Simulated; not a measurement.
## Single-point calculation, with input and output: C$_{9}$H

System: C$_{9}$H (slab, 10 atoms in the cell).
Method: DFT, PBE, dispersion d3bj, plane waves, PAW, no spin polarisation.

The structure derives from a Materials Project entry.

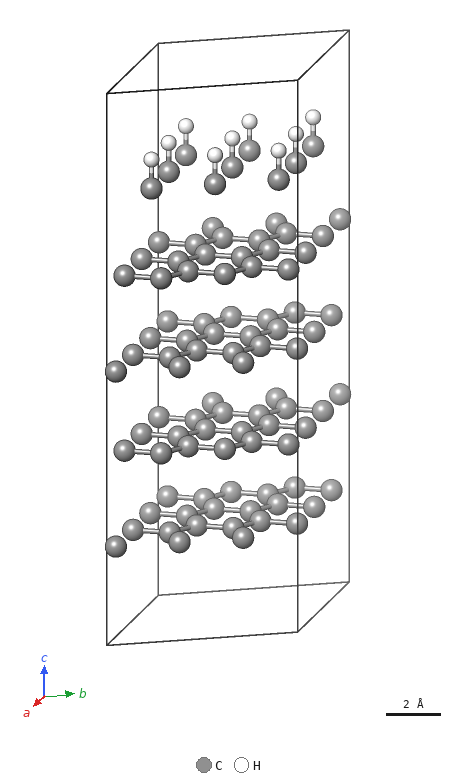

Figure 1. The input geometry (ball-and-stick view of the 3 × 3 repeat of the cell, with the vacuum cut short, seen slightly off an axis). An atom can appear more than once, as a periodic image.

### Input
```yaml
crystal:
  lattice:
    - [2.4655379958, 0.0, 0.0]
    - [-1.2327689979, 2.1341461202, 0.0]
    - [0.0, 0.0, 30.2985170553]
  atoms:
    - { symbol: C, position: [0.0833101794, 0.1666203587, 0.2805417831] }
    - { symbol: C, position: [0.4166898207, 0.8333796413, 0.2805417831] }
    - { symbol: C, position: [0.5833101794, 0.1666203587, 0.3927430896] }
    - { symbol: C, position: [0.9166898206, 0.8333796413, 0.3927430896] }
    - { symbol: C, position: [0.0832580353, 0.1665160707, 0.5047884913] }
    - { symbol: C, position: [0.4167419647, 0.8334839293, 0.5047884913] }
    - { symbol: C, position: [0.5834342778, 0.1668685556, 0.6169300193] }
    - { symbol: C, position: [0.9165657222, 0.8331314444, 0.6169300193] }
    - { symbol: C, position: [0.25, 0.5, 0.7196064763] }
    - { symbol: H, position: [0.25, 0.5, 0.7566710682] }
basis:
  ecutwfc: 420
kpoints:
  mp_grid: { grid: [12, 12, 1] }
hamiltonian:
  xc: pbe
  dispersion: d3bj
scf:
  occupations: { method: gaussian, width: 0.1 }
  lower_state_search: "off"
output:
  forces: true
  eigenvalues: true
efield:
  axis: 3
  dipole_correction: true
  ramp_width: 0.04
```

Machine: 2 threads of Intel Xeon @ 2.50GHz (Skylake/Cascade Lake), 32 GiB of memory available, shared host.

Launch command:
```bash
dft run input.yaml --threads 2 --pin off --max-ram 5120MiB --backend cpu --events-out ev --progress --plain --runs-dir out
```

### Log
```
Engine: dft, x86_64-unknown-linux-gnu
Pseudopotentials: kind: paw
Pseudopotential: C, paw, valence charge 4, recommended cutoff 420 eV (normal), C.paw
Pseudopotential: H, paw, valence charge 1, recommended cutoff 420 eV (normal), H.paw
Functional definition: PBE
  parameter kappa = 0.804
  parameter beta = 0.06672455060314922
  exchange = pbe_x(kappa = kappa, mu = beta*pi^2/3)
  correlation = pbe_c(beta = beta)
Crystal: 10 atoms, lattice volume = 159.425 Å³
Basis set: ecut = 420 eV, 2999 PW (Γ), exchange–correlation on 36×36×432 points (8 copies of the dense FFT grid, shifted against one another)
Bands: 29, of which v1, the nominal top of the filled ones, is band 19 counted from 1 (18 counted from 0)
Symmetry: 4 space group operations
Space group: Cmm2 (ITA 35), of the structure as read, at distance tolerance 5.4e-5 Å
k-points: 43 of 144
Non-local potential: C, projectors of the file, l = 0: 2, l = 1: 2, l = 2: 1
Non-local potential: H, projectors of the file, l = 0: 2, l = 1: 1
PAW form: soft (Blöchl's): semilocal exchange-correlation on the pseudo side does not see the compensation charge
PAW one-centre angular grid: C, 110 points (default); XC on 64 Gauss nodes
PAW one-centre angular grid: H, 110 points (default); XC on 64 Gauss nodes
Initial density: superposition of atomic densities (neutral atoms: chi_scale 0, normalization atom), corrected by the library's trained network
Initial wavefunctions: pseudopotential atomic-orbital guess
Functional: x = pbe(κ = 0.804, μ = 0.2195149727645171), c = pbe(β = 0.06672455060314922)
SCF iter   1: F=—  HF=-2271.251697 eV  |F-HF|=—  |Δ(HF+E_count)|=         —  Δρ=4.06e-3  dr2=1.89e-1  ethr=1.77e-3  p=-0.016 e·Å  D=-1.79e-2 V/Å  ΔV_dip=0.54 eV  dr2_dipole=7.33e-2  V_vac-E_F(+/−)=5.33/4.79 eV  ⟨swp⟩=8.6  Hψ=6771  notcnv=0  defer=16
efield: sawtooth ramp at fractional position 0.9986 (placed from the atoms, in the widest stretch of the axis that holds none; the zero of the levels goes with the place), width 0.0400; the density the first Hamiltonian is built on has a dipole p = -0.016 e·Å; the dipole correction subtracts the counter field D = -1.79e-2 V/Å, which shifts the + side's vacuum level by +0.54 eV against the − side's; the planar-averaged density in the ramp window peaks in size at 4.1e-5 e/Å³
preconditioner: auto → LDOS  [insulator: Δε(μ)=0.185 eV  Ē_g=14.377 eV  σ=0.100 eV  W_gap=0.74  n_scr=20 (ndim 8)  ℏωp=17.9 eV  f_vac=0.433  D(μ)=0.56/eV (n_scr^D=6)  ε∞_Penn≈2.5  β→1.0]
SCF iter   2: F=—  HF=-2271.364204 eV  |F-HF|=—  |Δ(HF+E_count)|=   1.13e-1  Δρ=7.85e-3  dr2=1.35e0  ethr=5.11e-4  p=-0.027 e·Å  D=-3.04e-2 V/Å  ΔV_dip=0.92 eV  dr2_dipole=5.31e-2  V_vac-E_F(+/−)=3.84/2.92 eV  ⟨swp⟩=2.6  Hψ=2138  notcnv=0  defer=200  recentre
SCF iter   3: F=—  HF=-2271.240289 eV  |F-HF|=—  |Δ(HF+E_count)|=   1.24e-1  Δρ=2.30e-3  dr2=7.19e-2  ethr=5.11e-4  p=-0.010 e·Å  D=-1.18e-2 V/Å  ΔV_dip=0.36 eV  dr2_dipole=2.55e-2  V_vac-E_F(+/−)=4.87/4.51 eV  ⟨swp⟩=2.3  Hψ=2048  notcnv=0  defer=80
SCF iter   4: F=—  HF=-2271.237352 eV  |F-HF|=—  |Δ(HF+E_count)|=   2.94e-3  Δρ=1.11e-3  dr2=5.84e-2  ethr=1.94e-4  p=-0.001 e·Å  D=-8.60e-4 V/Å  ΔV_dip=0.03 eV  dr2_dipole=3.93e-2  V_vac-E_F(+/−)=4.17/4.15 eV  ⟨swp⟩=1.7  Hψ=1720  notcnv=0  defer=142
SCF iter   5: F=—  HF=-2271.235718 eV  |F-HF|=—  |Δ(HF+E_count)|=   1.63e-3  Δρ=6.53e-4  dr2=2.10e-2  ethr=1.58e-4  p=0.001 e·Å  D=5.87e-4 V/Å  ΔV_dip=-0.02 eV  dr2_dipole=1.61e-2  V_vac-E_F(+/−)=4.17/4.19 eV  ⟨swp⟩=1.0  Hψ=1056  notcnv=0  defer=142
SCF iter   6: F=—  HF=-2271.235014 eV  |F-HF|=—  |Δ(HF+E_count)|=   7.05e-4  Δρ=2.39e-4  dr2=2.75e-3  ethr=5.67e-5  p=0.002 e·Å  D=2.07e-3 V/Å  ΔV_dip=-0.06 eV  dr2_dipole=2.38e-3  V_vac-E_F(+/−)=4.16/4.23 eV  ⟨swp⟩=1.2  Hψ=1065  notcnv=0  defer=142
SCF iter   7: F=—  HF=-2271.234946 eV  |F-HF|=—  |Δ(HF+E_count)|=   6.74e-5  Δρ=1.68e-4  dr2=6.30e-4  ethr=7.43e-6  p=0.004 e·Å  D=4.86e-3 V/Å  ΔV_dip=-0.15 eV  dr2_dipole=4.90e-4  V_vac-E_F(+/−)=4.15/4.30 eV  ⟨swp⟩=1.0  Hψ=1059  notcnv=0  defer=142
SCF iter   8: F=—  HF=-2271.234909 eV  |F-HF|=—  |Δ(HF+E_count)|=   3.73e-5  Δρ=6.82e-5  dr2=1.98e-4  ethr=1.70e-6  p=0.004 e·Å  D=4.21e-3 V/Å  ΔV_dip=-0.13 eV  dr2_dipole=1.38e-4  V_vac-E_F(+/−)=4.15/4.28 eV  ⟨swp⟩=1.1  Hψ=1510  notcnv=0  defer=135
SCF iter   9: F=—  HF=-2271.234905 eV  |F-HF|=—  |Δ(HF+E_count)|=   3.89e-6  Δρ=3.23e-5  dr2=4.90e-5  ethr=5.34e-7  p=0.004 e·Å  D=4.05e-3 V/Å  ΔV_dip=-0.12 eV  dr2_dipole=3.64e-5  V_vac-E_F(+/−)=4.15/4.27 eV  ⟨swp⟩=1.1  Hψ=1070  notcnv=0  defer=135
SCF iter  10: F=—  HF=-2271.234942 eV  |F-HF|=—  |Δ(HF+E_count)|=   3.70e-5  Δρ=1.06e-5  dr2=5.40e-6  ethr=1.33e-7  p=0.003 e·Å  D=3.91e-3 V/Å  ΔV_dip=-0.12 eV  dr2_dipole=3.53e-6  V_vac-E_F(+/−)=4.15/4.27 eV  ⟨swp⟩=1.1  Hψ=1088  notcnv=0  defer=135
SCF iter  11: F=-2271.234942 eV  HF=-2271.234942 eV  |F-HF|=1.99e-8  |Δ(HF+E_count)|=   2.11e-7  Δρ=1.38e-6  dr2=1.72e-8  ethr=2.70e-10  p=0.003 e·Å  D=3.88e-3 V/Å  ΔV_dip=-0.12 eV  dr2_dipole=1.09e-8  V_vac-E_F(+/−)=4.15/4.27 eV  ⟨swp⟩=16.3  Hψ=7356  notcnv=0
SCF 1 converged in 11 iterations: F = -2271.234942 eV  dr2 = 1.72e-8
  greatest PAW one-centre occupation: 0.716 electrons in one spin orbital (limit 2), on the C atom at site 8 (counted from 0), in its partial waves of l = 0
```

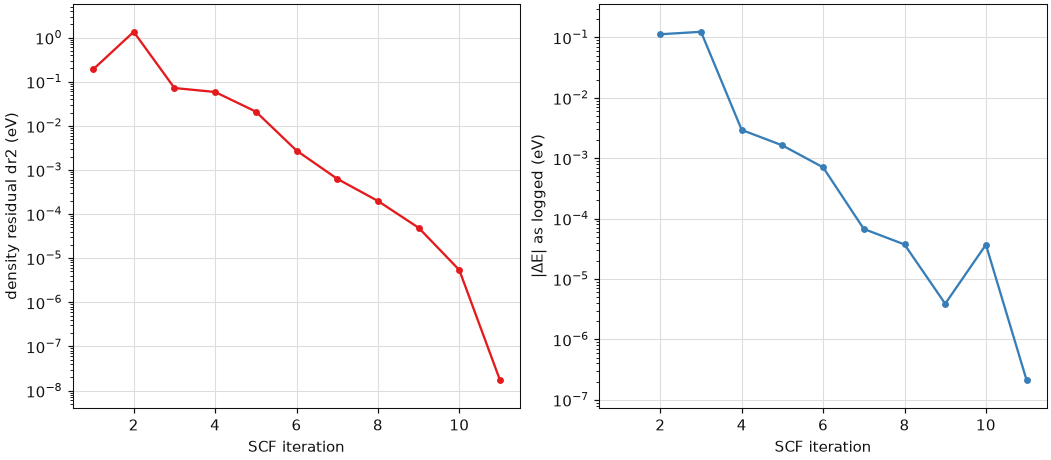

Figure 2. Convergence of the self-consistent field: density residual dr2 and size of the energy change against the SCF iteration. The residual comes down, with one marked jump up, by a factor of about 7, at step 2.

```
SCF converged after 11 iterations
Free energy (F): -2271.234942 eV
Harris-Foulkes:  -2271.234942 eV  (|F-HF|=1.99e-8)
Internal energy: -2271.229449 eV  (E = F + TS)
E sigma→0 (E₀):  -2271.232195 eV
Entropy (-TS):   -0.005493 eV (-0.549 meV/atom)
Fermi energy:    1.232127 eV
Dipole field:    D = 0.003723 V/Å  (p = 0.003280 e·Å, saw-weighted, corrected)
Work function:   Φ+ = 4.1541 eV   Φ− = 4.2669 eV
Levels:          The Fermi level and band energies are counted from a zero that moves with the ramp; work functions are not
--- Per-component energies (eV) ---
  E_band       = -263.408419
  E_kinetic    = 816.756900
  E_local      = -28464.014315  (includes V_loc(G=0)·N_el)
  E_nonlocal   = 247.996898
  E_hartree    = 13868.365707
  E_xc         = -437.173454
  E_vxc        = -541.333871  (∫ρ·V_xc dr)
  E_paw        = -892.885033  (= ΣΔE_a)
  E_vpaw       = -59.691545  (= ΣTr[D̂ρ^β])
  E_aug_tail   = -0.001270  (compensation charges beyond the density's cutoff)
  E_efield     = 0.000006  (sawtooth field / dipole correction)
  E_vefield    = 0.134617  (∫n·V_field dr)
  E_ewald      = 12591.057313
  E_disp       = -1.332201  (pairwise vdW)
  E_smearing   = -0.005493  (= −TS)
  E_closure    = -0.000000  (closes the sum)
  Σ components = -2271.234942   (vs F -2271.234942, Δ=0.00e0)
--- Forces (eV/Å), atoms counted from 1 ---
  atom   1  C      0.00000000     0.01846987     0.00064805
  atom   2  C      0.00000000    -0.01846987     0.00064805
  atom   3  C      0.00000000    -0.00509308    -0.00081632
  atom   4  C      0.00000000     0.00509308    -0.00081632
  atom   5  C      0.00000000    -0.00072020    -0.00013833
  atom   6  C      0.00000000     0.00072020    -0.00013833
  atom   7  C      0.00000000    -0.01451010    -0.00104854
  atom   8  C      0.00000000     0.01451010    -0.00104854
  atom   9  C      0.00000000     0.00000000     0.01636571
  atom  10  H      0.00000000     0.00000000    -0.01369036
  max |Σ_I F_I| component: 3.49e-5 eV/Å
--- Band table (eV; the first three rows and the last of 43) ---
  k-point 0: bands = ["-18.3412", "-18.2153", "-18.0746", "-17.1833", "-11.7659", "-6.9578", "-6.3870", "-5.7545", "-5.1268", "-3.1047", "-1.8067", "-1.7976", "-1.7403", "-1.7339", "-1.6290", "-1.6103", "-0.7263", "-0.7037", "4.2897", "4.7992", "5.6769", "6.2814", "6.5881", "7.0037", "7.0088", "7.7373", "8.0663", "9.5043", "9.5690"]
  k-point 1: bands = ["-18.1763", "-18.0513", "-17.9110", "-17.0194", "-11.6004", "-6.7579", "-6.1900", "-5.5612", "-4.9358", "-2.9580", "-2.4501", "-2.3859", "-2.2624", "-2.1467", "-2.0801", "-1.9681", "-1.3753", "-1.0442", "4.4950", "5.0207", "5.9011", "6.4210", "6.4974", "6.8067", "6.8496", "7.9465", "8.2677", "9.6249", "9.6779"]
  k-point 2: bands = ["-17.6834", "-17.5610", "-17.4221", "-16.5295", "-11.1129", "-6.1634", "-5.6043", "-4.9874", "-4.3697", "-4.0920", "-4.0251", "-3.9018", "-3.0090", "-2.9425", "-2.8757", "-2.7621", "-2.5364", "-1.8412", "4.8644", "5.2068", "5.6844", "6.4520", "6.5738", "7.0986", "7.4608", "8.5627", "8.8616", "9.5489", "9.6629"]
  k-point 42: bands = ["-14.0391", "-13.9372", "-13.8074", "-12.9065", "-9.3135", "-9.2286", "-9.1069", "-8.1946", "-8.1035", "-7.7368", "-7.6625", "-7.5377", "-6.6392", "-1.9030", "-1.4706", "-1.1274", "-0.9529", "-0.1316", "1.0641", "2.3760", "3.7299", "4.1105", "4.4995", "5.2787", "9.4486", "10.6260", "11.2726", "11.7516", "11.9732"]
```

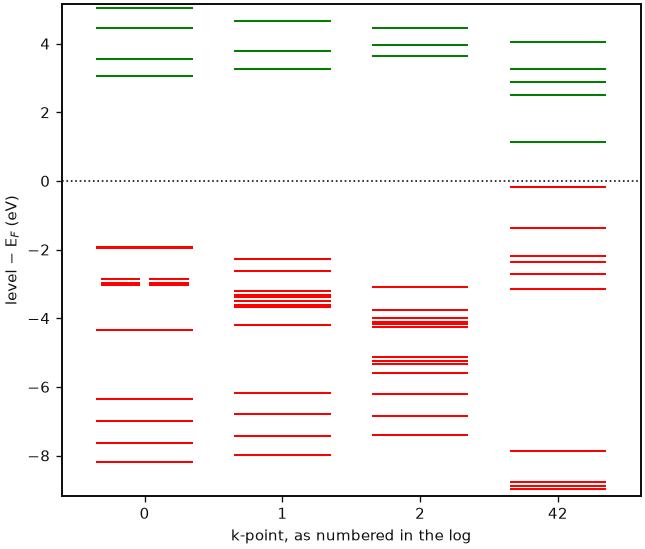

Figure 3. Kohn–Sham levels near the Fermi level (dotted) at the few k-points that the log prints; levels within 0.02 eV of each other stand side by side. The system is metallic on the full mesh.

### Summary

| quantity | value |
| --- | --- |
| outcome | converged |
| electrons treated | 37 |
| free energy | −2271.2349 eV |
| Fermi energy | 1.232 eV |
| gap on the k-point mesh | none (metallic) |
| largest force (length of the vector) | 0.018 eV/Å |
| wall time | 7.9 s (CPU time 15 s) |
| peak memory | 0.5 GiB |

Settings noted for this run: scf.lower_state_search set to off.
